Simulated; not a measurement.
Structure data:

```cif
data_structure
_symmetry_space_group_name_H-M 'P 1'
_symmetry_Int_Tables_number 1
_cell_length_a 5.5182
_cell_length_b 5.5195
_cell_length_c 5.5794
_cell_angle_alpha 90.000
_cell_angle_beta 118.768
_cell_angle_gamma 90.000
_cell_volume 148.96
loop_
_atom_site_label
_atom_site_type_symbol
_atom_site_fract_x
_atom_site_fract_y
_atom_site_fract_z
_atom_site_occupancy
Ti1 Ti 0.50000 0.36589 0.25000 1
Ti2 Ti 0.50000 0.63411 0.75000 1
O1 O 0.20999 0.87877 0.66715 1
O2 O 0.79001 0.12123 0.33285 1
O3 O 0.79001 0.87877 0.83285 1
O4 O 0.20999 0.12123 0.16715 1
Ti3 Ti 0.00000 0.86589 0.25000 1
Ti4 Ti 0.00000 0.13411 0.75000 1
O5 O 0.70999 0.37877 0.66715 1
O6 O 0.29001 0.62123 0.33285 1
O7 O 0.29001 0.37877 0.83285 1
O8 O 0.70999 0.62123 0.16715 1
```

Q: Characterise the structure given above.

A: This is TiO2. It takes space group C2/c (No. 15) on a base-centred monoclinic lattice. The cell comprises 4 formula units: 4 Ti, 8 O. Ti bonds to six O in a distorted octahedral arrangement at 1.97 to 2.04 Å. The O atoms are each bonded to three Ti at 1.97 to 2.04 Å. Some metal-metal contacts may not be counted. The bonds build a three-dimensional framework.

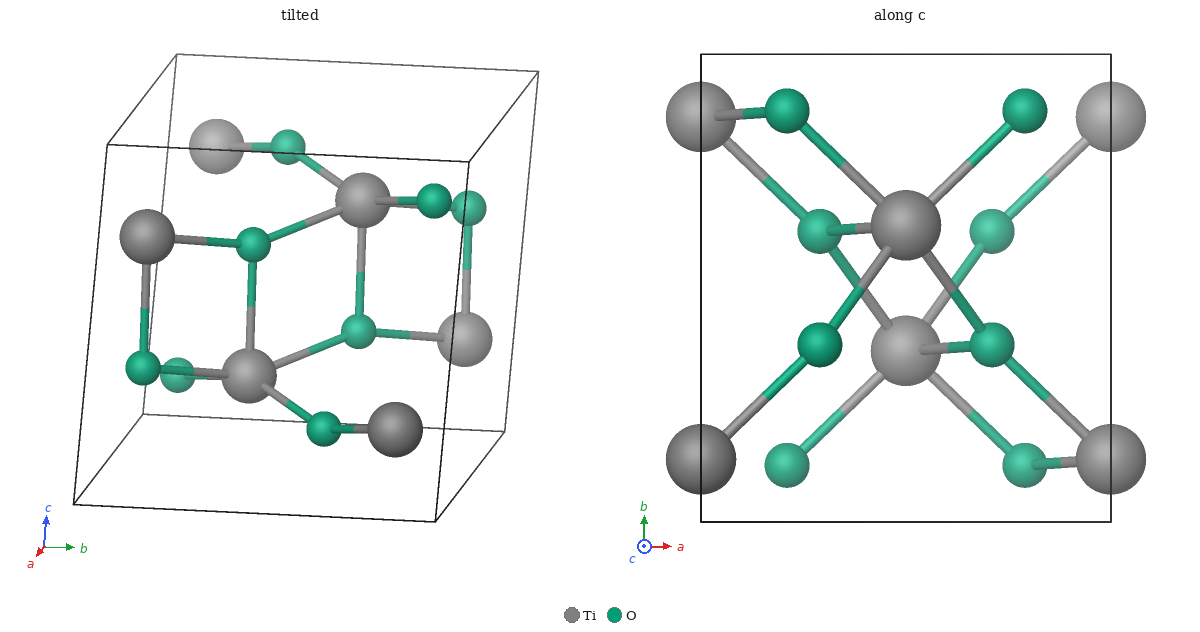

A ball-and-stick rendering, viewed slightly off an axis and along the c axis. Thin lines show the conventional unit cell, with boundary atoms drawn in all their periodic places.

The structure was taken from a structure listed in the Materials Project. Earlier steps of the study may have refined or changed the cell and positions. It went into a calculation with the program.

At this level of theory the cell isn't at rest (stretched, at -12 GPa), so its distances can differ from those at equilibrium, the more so the softer the solid.

Cost: a run of the PBE single point behind this (6 atoms in its input) took 11 s of wall time on one thread of Arm Neoverse V2, with a peak memory of 0.45 GiB. The command was `dft run input.yaml --threads 1 --pin off --max-ram 2560MiB --backend cpu --events-out ev --progress --plain --runs-dir out`. The host was shared with other jobs. The program was a development build.
